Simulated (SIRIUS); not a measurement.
**AlN: 7 runs along one coordinate**

System: AlN (2 atoms in the cell).
Method: Kohn-Sham DFT of a periodic cell, PBEsol, dojo-sr-pbesol-0.4.1-standard, no spin polarisation (SIRIUS 7.10.0).

The 7 runs differ only in the geometry, by an even scaling of the cell at fixed fractional positions. The structure derives from a Materials Project entry.

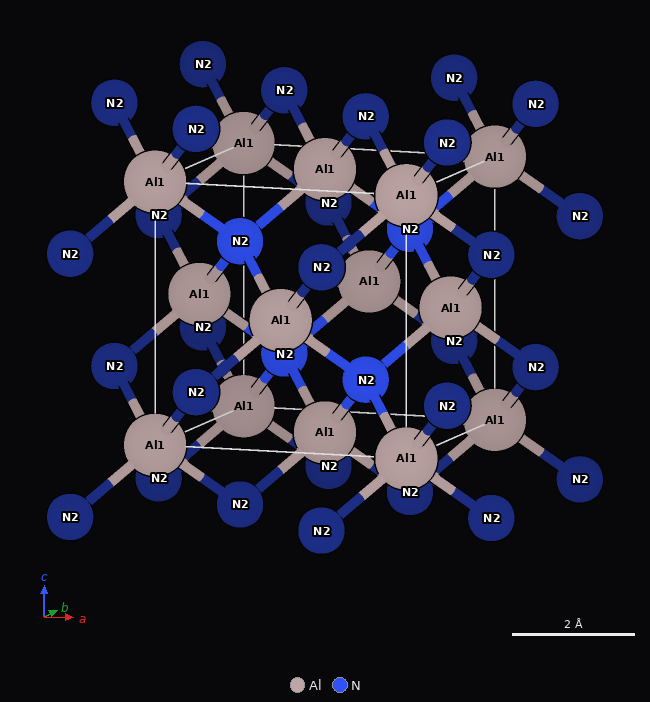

Figure 1. The structure of run 4 (ball-and-stick view of the cell 4 times as large as that of the calculation, set on its symmetry axes, seen slightly off an axis; neighbours outside the cell are drawn fainter; atoms are numbered from 1 in the order of the input). An atom can appear more than once, as a periodic image.

### Input of run 4
```
{
  "control": {
    "processing_unit": "cpu",
    "verbosity": 2,
    "num_bands_to_print": 10,
    "print_forces": true,
    "print_stress": true
  },
  "parameters": {
    "electronic_structure_method": "pseudopotential",
    "xc_functionals": ["XC_GGA_X_PBE_SOL", "XC_GGA_C_PBE_SOL"],
    "gk_cutoff": 9.2,
    "pw_cutoff": 18.4,
    "ngridk": [10, 10, 10],
    "shiftk": [0, 0, 0],
    "smearing": "fermi_dirac",
    "smearing_width": 0.0018374661,
    "num_bands": 10,
    "num_mag_dims": 0,
    "num_dft_iter": 100,
    "energy_tol": 1e-08,
    "density_tol": 1e-06
  },
  "iterative_solver": {
    "type": "davidson",
    "min_tolerance": 1e-09,
    "tolerance_scale": [0.1, 0.25]
  },
  "mixer": {
    "type": "anderson",
    "beta": 0.7,
    "max_history": 8
  },
  "settings": {
    "tol_ne": 1e-10,
    "pseudo_grid_cutoff": 6.5
  },
  "unit_cell": {
    "lattice_vectors": [
      [0.0, 4.127149685591, 4.127149685591],
      [4.127149685591, 0.0, 4.127149685591],
      [4.127149685591, 4.127149685591, 0.0]
    ],
    "atom_coordinate_units": "lattice",
    "atom_types": ["Al", "N"],
    "atom_files": {
      "N": "N.json",
      "Al": "Al.json"
    },
    "atoms": {
      "Al": [
        [0.0, 0.0, 0.0]
      ],
      "N": [
        [0.25, 0.25, 0.25]
      ]
    }
  }
}
```

Command:
```bash
upf_to_json N.upf
upf_to_json Al.upf
OMP_NUM_THREADS=1 sirius.scf --input=sirius.json --output=out.json --task=0
```

Run 6 differs from it as follows:
```diff
-      [0.0, 4.127149685591, 4.127149685591],
-      [4.127149685591, 0.0, 4.127149685591],
-      [4.127149685591, 4.127149685591, 0.0]
+      [0.0, 4.181460514946, 4.181460514946],
+      [4.181460514946, 0.0, 4.181460514946],
+      [4.181460514946, 4.181460514946, 0.0]
```

### Results, with one run withheld

```csv
run,volume per atom (Å³),"free energy per atom, from the lowest run given (meV)",pressure (GPa),gap on the mesh (eV)
1,9.792,31.39,15.56,3.22
2,10.001,14.62,10.30,3.21
3,10.209,4.36,5.54,3.20
4,10.417,0.00,1.22,3.19
5,10.626,0.99,−2.69,3.18
6,10.834,?,?,?
7,11.042,17.08,−9.47,3.16
```

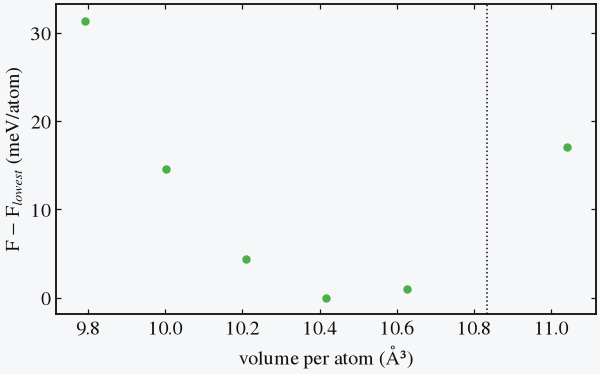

Figure 2. Free energy per atom of the runs given; the dotted line marks run 6.

Fit the runs given and predict run 6.

A cubic polynomial in V^(−2/3) (the Birch–Murnaghan form), fitted to the 6 runs given, misses them by at most 0.01 meV per atom. With x = V^(−2/3) − 0.21077 Å⁻², it reads F = 1.0696 + 1334.5 x + 3.381e+05 x² − 1.895e+05 x³ (meV per atom). At run 6 it gives 6.83 meV per atom, and the run itself gives 6.84. The slope of the fit gives a pressure −dF/dV of −6.25 GPa there, and the run prints −6.25 GPa. The fit has its minimum at 10.481 Å³ per atom, where V d²F/dV² gives 201 GPa: the bulk modulus at this level, since symmetry fixes the shape and the positions. The gap on the mesh goes, without turning, from 3.22 eV in run 1 to 3.16 eV in run 7; run 6 has 3.17 eV. These are gaps of this functional on this mesh, which can miss the band edges; they aren't the measured gap.

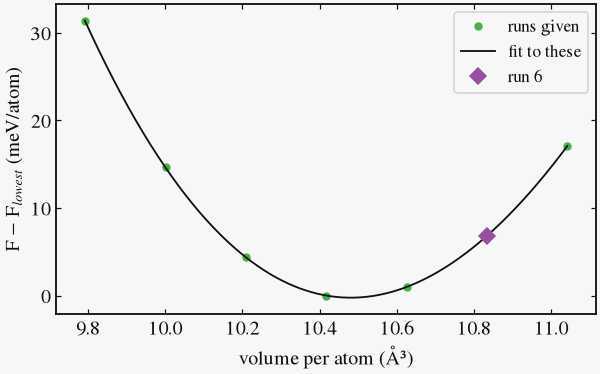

Figure 3. The fit and the withheld run.

### Some lines of the output (run 6)
```
[...]
[find] band gap (eV)                  :       3.16821564
[find] Efermi                         :       0.30131842
[find] Total energy                   :     -12.76281463 (Ha),     -25.52562927 (Ry)
[find] Free energy (E-TS)             :     -12.76281463 (Ha),     -25.52562927 (Ry)
[find] band gap (eV)                  :       3.16871706
[find] Efermi                         :       0.30131098
[find] Total energy                   :     -12.76281464 (Ha),     -25.52562927 (Ry)
[find] Free energy (E-TS)             :     -12.76281464 (Ha),     -25.52562927 (Ry)
[find] band gap (eV)                  :       3.16843563
[find] Efermi                         :       0.30131537
[find] band gap (eV)                  :       3.16843929
[find] Efermi                         :       0.30131530
[find] band gap (eV)                  :       3.16852723
[find] Efermi                         :       0.30131392
```

Cost: 7 timed runs behind this (PBEsol single point; inputs of 2 atoms) took 16 to 21 s of wall time each (median 20 s), on one thread of Arm Neoverse V2. The hosts were shared with other jobs, which can slow a run.
